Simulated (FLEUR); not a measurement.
## Energy of ZrC along an even scaling of the cell

System: ZrC (Fm-3m, 2 atoms in the cell).
Method: Kohn-Sham DFT of a periodic cell, SCAN, all-electron, no spin polarisation (FLEUR MaX-R8.1 (later development tree)).

The 5 runs differ only in the geometry, by an even scaling of the cell at fixed fractional positions. The structure derives from an entry of the Crystallography Open Database.

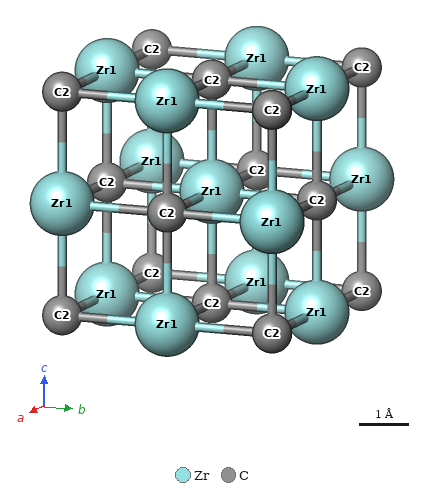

Figure 1. The structure of run 3 (ball-and-stick view of the cell 4 times as large as that of the calculation, set on its symmetry axes, seen slightly off an axis; atoms are numbered from 1 in the order of the input).

**Input of run 3**
```
<?xml version="1.0" encoding="UTF-8" standalone="no"?>
<fleurInput fleurInputVersion="0.39">
   <comment>
      ZrC                                                                                                 
   </comment>
   <calculationSetup>
      <cutoffs Kmax="4.56" Gmax="14.1" GmaxXC="14.1" numbands="0"/>
      <scfLoop itmax="80" minDistance="0.0001" maxIterBroyd="30" imix="Anderson" alpha="0.05" precondParam="0.0" spinf="2.0" sdNocoIR="T"/>
      <coreElectrons ctail="F" frcor="F" kcrel="0" coretail_lmax="0"/>
      <xcFunctional name="LibXC" relativisticCorrections="F">
         <LibXCName exchange="mgga_x_scan" correlation="mgga_c_scan"/>
         <AuxGGA exchange="117" correlation="130"/>
      </xcFunctional>
      <magnetism jspins="1"/>
      <soc l_soc="F" theta="0.0" phi="0.0" spav="F"/>
      <expertModes spex="0" secvar="F"/>
      <geometryOptimization l_f="F" forcealpha="1.0" forcemix="BFGS" epsdisp="0.00001" epsforce="0.00001"/>
      <ldaU l_linMix="F" mixParam="0.05" spinf="1.0"/>
   </calculationSetup>
   <cell>
      <bzIntegration valenceElectrons="16.0" mode="hist" fermiSmearingEnergy="0.00183747">
         <kPointListSelection listName="default-1"/>
         <!-- k-points included here -->
         <xi:include xmlns:xi="http://www.w3.org/2001/XInclude" href="kpts.xml"> </xi:include>
      </bzIntegration>
      <!-- symmetry operations included here -->
      <xi:include xmlns:xi="http://www.w3.org/2001/XInclude" href="sym.xml"> </xi:include>
      <bulkLattice scale="1.0000000000">
         <bravaisMatrix>
            <row-1>    0.0000000000000000     4.4692022846790005     4.4692022846790005</row-1>
            <row-2>    4.4692022846790005     0.0000000000000000     4.4692022846790005</row-2>
            <row-3>    4.4692022846790005     4.4692022846790005     0.0000000000000000</row-3>
         </bravaisMatrix>
      </bulkLattice>
   </cell>
   <atomSpecies>
      <species name="Zirconium (Zr)" element="Zr" atomicNumber="40">
         <mtSphere radius="2.43" gridPoints="829" logIncrement="0.015"/>
         <atomicCutoffs lmax="10" lnonsphr="10"/>
         <electronConfig flipSpins="F">
            <coreConfig>(1s1/2) (2s1/2) (2p1/2) (2p3/2) (3s1/2) (3p1/2) (3p3/2) (3d3/2) (3d5/2)</coreConfig>
            <valenceConfig>(4s1/2) (4p1/2) (4p3/2) (5s1/2) (4d3/2) (4d5/2)</valenceConfig>
            <stateOccupation state="(4d3/2)" spinUp="0.400000" spinDown="0.400000"/>
            <stateOccupation state="(4d5/2)" spinUp="0.600000" spinDown="0.600000"/>
         </electronConfig>
         <energyParameters s="5" p="5" d="4" f="4"/>
         <lo type="SCLO" l="0" n="4" eDeriv="0"/>
         <lo type="SCLO" l="1" n="4" eDeriv="0"/>
         <lo type="SCLO" l="1" n="4" eDeriv="1"/>
         <lo type="SCLO" l="2" n="4" eDeriv="2"/>
         <lo type="SCLO" l="3" n="4" eDeriv="2"/>
      </species>
      <species name="Carbon (C)" element="C" atomicNumber="6">
         <mtSphere radius="1.58" gridPoints="539" logIncrement="0.019"/>
         <atomicCutoffs lmax="8" lnonsphr="8"/>
         <electronConfig flipSpins="F">
            <coreConfig>(1s1/2)</coreConfig>
            <valenceConfig>(2s1/2) (2p1/2) (2p3/2)</valenceConfig>
            <stateOccupation state="(2p1/2)" spinUp="0.333333" spinDown="0.333333"/>
            <stateOccupation state="(2p3/2)" spinUp="0.666667" spinDown="0.666667"/>
         </electronConfig>
         <energyParameters s="2" p="2" d="3" f="4"/>
         <lo type="SCLO" l="0" n="2" eDeriv="2"/>
         <lo type="SCLO" l="1" n="2" eDeriv="2"/>
         <lo type="SCLO" l="2" n="3" eDeriv="2"/>
      </species>
   </atomSpecies>
   <atomGroups>
      <atomGroup species="Zirconium (Zr)">
         <relPos label="                   1">1.000/2.000 1.000/2.000 1.000/2.000</relPos>
         <force calculate="T" relaxXYZ="TTT"/>
      </atomGroup>
      <atomGroup species="Carbon (C)">
         <relPos label="                   2">.0000000000 .0000000000 .0000000000</relPos>
         <force calculate="T" relaxXYZ="TTT"/>
      </atomGroup>
   </atomGroups>
   <output dos="F" band="F" slice="F">
      <checks vchk="F" cdinf="F"/>
      <bandDOS minEnergy="-.5*Htr" maxEnergy="0.5*Htr" sigma="0.015" storeEVData="T"/>
      <vacuumDOS vacdos="F" integ="F" star="F" nstars="0" locx1="0.0" locy1="0.0" locx2="0.0" locy2="0.0" nstm="0" tworkf="0.0"/>
      <unfoldingBand unfoldBand="F" supercellX="1" supercellY="1" supercellZ="1"/>
      <plotting iplot="0" polar="F">
         <plot TwoD="T" vec1="  1.0  0.0  0.0" vec2="  0.0  1.0  0.0" vec3="  0.0  0.0  1.0" zero="  0.0  0.0  0.0" file="plot"/>
      </plotting>
      <chargeDensitySlicing numkpt="0" minEigenval="0.0" maxEigenval="0.0" nnne="0" pallst="F"/>
      <specialOutput eonly="F"/>
      <moessbauerParams electricFieldGradient="T" isomerShift="T" coreHyperfine="T" valenceHyperfine="T"/>
      <magneticCircularDichroism mcd="F" energyLo="-10.0" energyUp="0.0"/>
   </output>
  <!-- We include the file relax.xml here to enable relaxations (see documentation) -->
  <xi:include xmlns:xi="http://www.w3.org/2001/XInclude" href="relax.xml"> <xi:fallback/> </xi:include>
</fleurInput>
```

Command:
```bash
inpgen -f crystal.txt -profile fastHighL; fleur_MPI
```

Run 2 has the same physical settings and fractional positions; its lattice vectors (Å) are:
```
   0.000000    2.333037    2.333037
   2.333037    0.000000    2.333037
   2.333037    2.333037    0.000000
```

**Results, with one run withheld**

```csv
run,volume per atom (Å³),"free energy per atom, from the lowest run given (meV)"
1,12.434,17.76
2,12.699,?
3,13.228,0.00
4,13.757,25.04
5,14.022,46.76
```

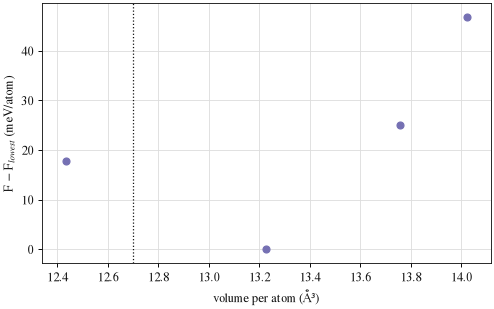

Figure 2. Free energy per atom of the runs given; the dotted line marks run 2.

Estimate the energy of run 2 from the others.

A quadratic polynomial in V^(−2/3) (the Birch–Murnaghan form), fitted to the 4 runs given, misses them by at most 0.05 meV per atom. With x = V^(−2/3) − 0.17781 Å⁻², it reads F = 3.0102 − 3737.1 x + 6.4289e+05 x² (meV per atom). At run 2 it gives 3.37 meV per atom, and the run itself gives 3.10. The fit has its minimum at 13.017 Å³ per atom, where V d²F/dV² gives 230 GPa: the bulk modulus at this level, since symmetry fixes the shape and the positions.

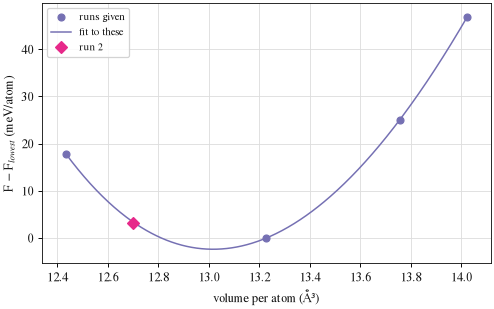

Figure 3. The fit and the withheld run.

**End of the output (run 2)**
```
[...]
The functional 'Hammer, Hansen, and Norskov' is an exchange functional, it belongs to the 'GGA' family and is defined in the reference(s):
[1] B. Hammer, L. B. Hansen, and J. K. Nørskov.,  Phys. Rev. B 59, 7413 (1999)
The functional 'Perdew, Burke & Ernzerhof' is a correlation functional, it belongs to the 'GGA' family and is defined in the reference(s):
[1] J. P. Perdew, K. Burke, and M. Ernzerhof.,  Phys. Rev. Lett. 77, 3865 (1996)
[2] J. P. Perdew, K. Burke, and M. Ernzerhof.,  Phys. Rev. Lett. 78, 1396 (1997)
 Using same functional for VXC and EXC
Nuclear radius smaller than smallest radial mesh point for atom type 2 -- skipping its core isomer shift
Nuclear radius smaller than smallest radial mesh point for atom type 2 -- skipping its isomer shift

 Iteration:    15   Distance:       0.00057262 me/bohr^3
The functional 'Hammer, Hansen, and Norskov' is an exchange functional, it belongs to the 'GGA' family and is defined in the reference(s):
[1] B. Hammer, L. B. Hansen, and J. K. Nørskov.,  Phys. Rev. B 59, 7413 (1999)
The functional 'Perdew, Burke & Ernzerhof' is a correlation functional, it belongs to the 'GGA' family and is defined in the reference(s):
[1] J. P. Perdew, K. Burke, and M. Ernzerhof.,  Phys. Rev. Lett. 77, 3865 (1996)
[2] J. P. Perdew, K. Burke, and M. Ernzerhof.,  Phys. Rev. Lett. 78, 1396 (1997)
 Using same functional for VXC and EXC
Nuclear radius smaller than smallest radial mesh point for atom type 2 -- skipping its core isomer shift
Nuclear radius smaller than smallest radial mesh point for atom type 2 -- skipping its isomer shift

 Iteration:    16   Distance:       0.00016209 me/bohr^3
The functional 'Hammer, Hansen, and Norskov' is an exchange functional, it belongs to the 'GGA' family and is defined in the reference(s):
[1] B. Hammer, L. B. Hansen, and J. K. Nørskov.,  Phys. Rev. B 59, 7413 (1999)
The functional 'Perdew, Burke & Ernzerhof' is a correlation functional, it belongs to the 'GGA' family and is defined in the reference(s):
[1] J. P. Perdew, K. Burke, and M. Ernzerhof.,  Phys. Rev. Lett. 77, 3865 (1996)
[2] J. P. Perdew, K. Burke, and M. Ernzerhof.,  Phys. Rev. Lett. 78, 1396 (1997)
 Using same functional for VXC and EXC
Nuclear radius smaller than smallest radial mesh point for atom type 2 -- skipping its core isomer shift
Nuclear radius smaller than smallest radial mesh point for atom type 2 -- skipping its isomer shift

 Iteration:    17   Distance:       0.00002481 me/bohr^3

 ********************************************************************
 Run finished successfully
 Stop message:
   all done
 ********************************************************************
```

Time and hardware: 5 timed runs behind this (SCAN equation of state; inputs of 2 atoms) took 45 to 49 s of wall time each (median 48 s), on one thread of Arm Neoverse V1. The hosts were shared, so the times are rough.
